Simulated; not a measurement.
This input was run:

```
crystal:
  lattice:
    - [6.40729939, 0.0, 0.0]
    - [0.0, 6.40729939, 0.0]
    - [0.0, 0.0, 6.40729939]
  atoms:
    - { symbol: Rh, position: [0.0, 0.0, 0.0] }
    - { symbol: Rh, position: [0.5, 0.0, 0.5] }
    - { symbol: Rh, position: [0.5, 0.5, 0.0] }
    - { symbol: Rh, position: [0.0, 0.5, 0.5] }
    - { symbol: Te, position: [0.362, 0.362, 0.362] }
    - { symbol: Te, position: [0.138, 0.638, 0.862] }
    - { symbol: Te, position: [0.862, 0.138, 0.638] }
    - { symbol: Te, position: [0.638, 0.862, 0.138] }
    - { symbol: Te, position: [0.638, 0.638, 0.638] }
    - { symbol: Te, position: [0.862, 0.362, 0.138] }
    - { symbol: Te, position: [0.138, 0.862, 0.362] }
    - { symbol: Te, position: [0.362, 0.138, 0.862] }
  symmetry: { tolerance: 0.0003 }
kpoints:
  mp_grid: { grid: [5, 5, 5], shift: [0, 0, 0] }
  band_path:
    path:
      - [0.0, 0.0, 0.0]
      - [0.0, 0.5, 0.0]
      - [0.5, 0.5, 0.0]
      - [0.0, 0.0, 0.0]
      - [0.5, 0.5, 0.5]
      - [0.0, 0.5, 0.0]
      - [0.5, 0.5, 0.5]
      - [0.5, 0.5, 0.0]
      - [0.5, 0.0, 0.0]
    npoints: 7
magnetization:
  spin_polarized: false
scf:
  occupations: { method: fermi_dirac, width: 0.0339 }
  lower_state_search: "off"
  max_iter: 200
hamiltonian:
  pseudopotentials: { kind: paw }
  xc: r2scan
basis:
  ecutwfc: 500
  fft_grid_basis: typed
output:
  forces: true
  stress: true
  eigenvalues: true
  bader: true
  populations: true
  elf: true
  write_potential: true
  volumetric_format: npy
  dos:
    e_range: [-12, 8]
    de: 0.05
    projected: { site_lists: { Rh: [Rh], Te: [Te] } }
checkpoint:
  read: saved_state
```

Predict the main features of the band structure. The path is Γ–X–M–Γ–R–X–R–M–X1.

A metal: 4 bands cross the Fermi level along this path. Bands cross the Fermi level on every line of the path. At X the nearest levels lie 0.26 eV below and 0.21 eV above the Fermi level.

The atoms aren't at rest in this cell (largest force 0.5 eV/Å), so the relaxed material can differ.

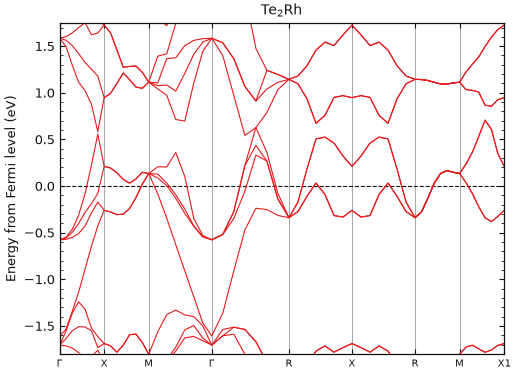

Band structure. Energies are counted from the Fermi level. The path runs straight from each named point to the next.

(Drawn from a calculation with the program.)

Timing: the run behind this (12 atoms in its input) took 2.4 min of wall time on one thread (processor not recorded). The program was a development build.
